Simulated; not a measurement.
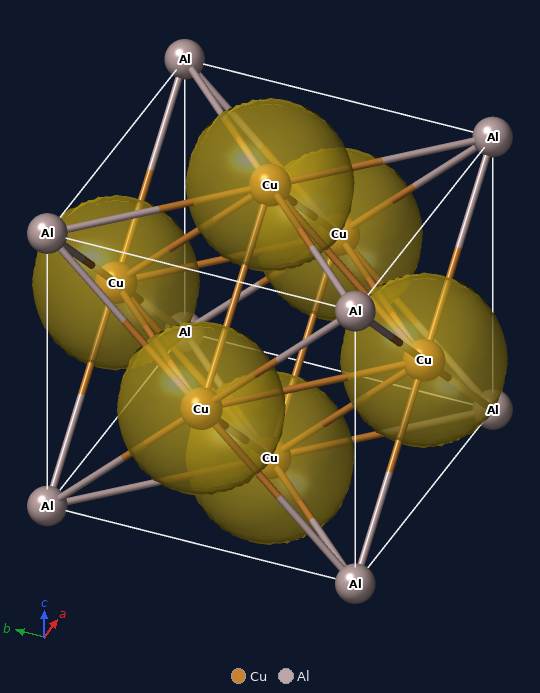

Figure. AlCu3. Isosurface of the valence electron density at 0.6 e/Å³ (yellow), seen at an oblique angle. Sticks mark near contacts.

Space group P4/mmm; a cell that goes back to a database of computed crystals (as listed there, or changed since), not necessarily the ambient phase; computed pressure about 2 GPa in this cell.

All numbers below come from Kohn-Sham DFT of a periodic cell, PBEsol, built-in PAW.

Question: How is the density connected at this value?

Answer: At this value the density breaks into separate islands; it holds about 85 % of the electrons treated as valence (semicore included). It bridges none of the near contacts. It is pinched off along the sampled Cu–Cu (2.55 Å) and Al–Cu (2.55 Å) contacts. On the grid the lowest density along these lines, outside the cores, is 0.29 e/Å³ (Cu–Cu, 2.55 Å) and 0.24 e/Å³ (Al–Cu, 2.55 Å).

The PBEsol single point behind this (4 atoms in its input) took 3.4 s on 2 threads of Arm Neoverse V1, with a peak memory of 0.35 GiB. The host was shared, so the time is rough. The program was a development build.
